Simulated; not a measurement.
Structure data:

```yaml
crystal:
  lattice:
    - [4.04934, 0.00000, 0.00000]
    - [0.00000, 4.04934, 0.00000]
    - [0.00000, 0.00000, 4.04934]
  atoms:
    - { symbol: Ba, position: [0.00000, 0.00000, 0.00000] }
    - { symbol: Te, position: [0.50000, 0.50000, 0.50000] }
```

Say what kind of structure these coordinates give.

The formula is BaTe. The structure has Pm-3m (No. 221) symmetry and a primitive cubic lattice. The prototype is caesium chloride (CsCl, B2) type. Content of the cell: 1 Ba, 1 Te (Z = 1). Ba bonds to eight Te in a cubic arrangement at 3.51 Å. The Te atoms are each bonded to eight Ba in a cubic arrangement at 3.51 Å. The bonds build a three-dimensional framework.

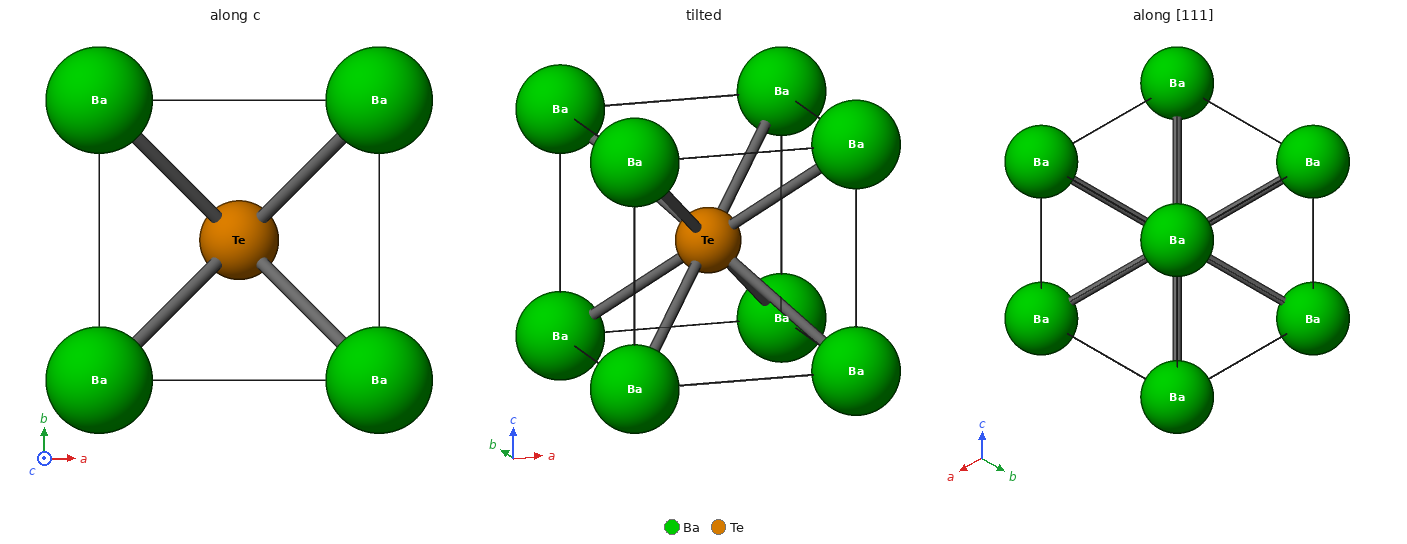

This ball-and-stick model is shown along the c axis, slightly off an axis and along [111]. The wireframe shows the conventional unit cell. Colours: barium green, tellurium orange.

It goes back to a structure listed in the Materials Project. The cell was then strained or its atoms displaced on purpose. An electronic-structure calculation with the program was run on it.

Timing: the LDA single point behind this (2 atoms in its input) took 1.4 s (wall time) on one thread (processor not recorded). The program was a development build.
